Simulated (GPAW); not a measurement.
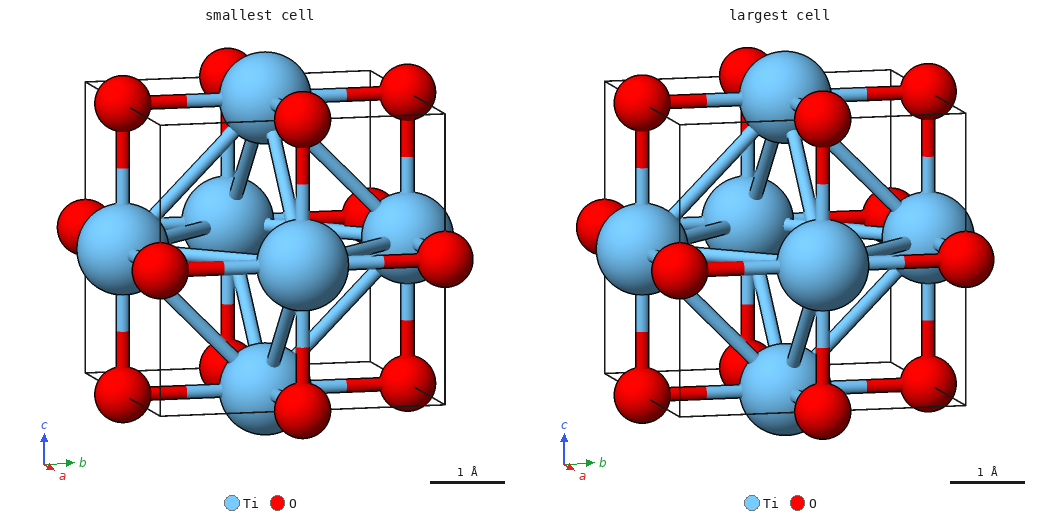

TiO, space group Pm-3m (No. 221), relaxed (cell and atoms, zero pressure) with four choices of dispersion term on top of PBEsol; the smallest and the largest of the relaxed conventional cells are drawn to one scale (sticks follow a distance rule). The start was a structure listed in the Materials Project. It needn't be the stable form of this composition.

Alike in all runs: GPAW 26.7.0; functional PBEsol; potentials PAW data sets generated in the run's folder for this functional; cutoff 800 eV; k mesh 6 × 6 × 6 on the run's cell of 6 atoms; occupations fermi-dirac, width 0.05 eV; no spin polarisation; no spin-orbit coupling. All runs are metallic.

| level | volume (Å³/atom) | a (Å) |
| --- | --- | --- |
| D4 | 10.91 | 4.030 |
| D3(BJ) | 10.77 | 4.013 |
| D3(BJ)-ATM | ? | ? |
| D3 | 10.84 | 4.022 |

**Fill in the row of D3(BJ)-ATM.**

Volume 10.81 Å³/atom; a 4.018 Å. That is between D3(BJ) and D3 in volume.

**Order the levels by the relaxed volume, smallest first.**

D3(BJ) (10.77 Å³/atom), D3(BJ)-ATM (10.81 Å³/atom), D3 (10.84 Å³/atom), D4 (10.91 Å³/atom). Rows within a few tenths of a per cent can't be told apart.

Caveat: the grids may change between steps; pairwise dispersion terms can overbind metals strongly.

Timing: 4 timed runs behind this (inputs of 6 atoms) took 3.2 to 3.3 min of wall time each, on one thread of Arm Neoverse V2. Among them: PBEsol+D3 cell relaxation, 3.2 min; PBEsol+D3(BJ) cell relaxation, 3.2 min; PBEsol+D4 cell relaxation, 3.3 min. The times give a sense of scale, and aren't a controlled comparison. The hosts were shared with other jobs.
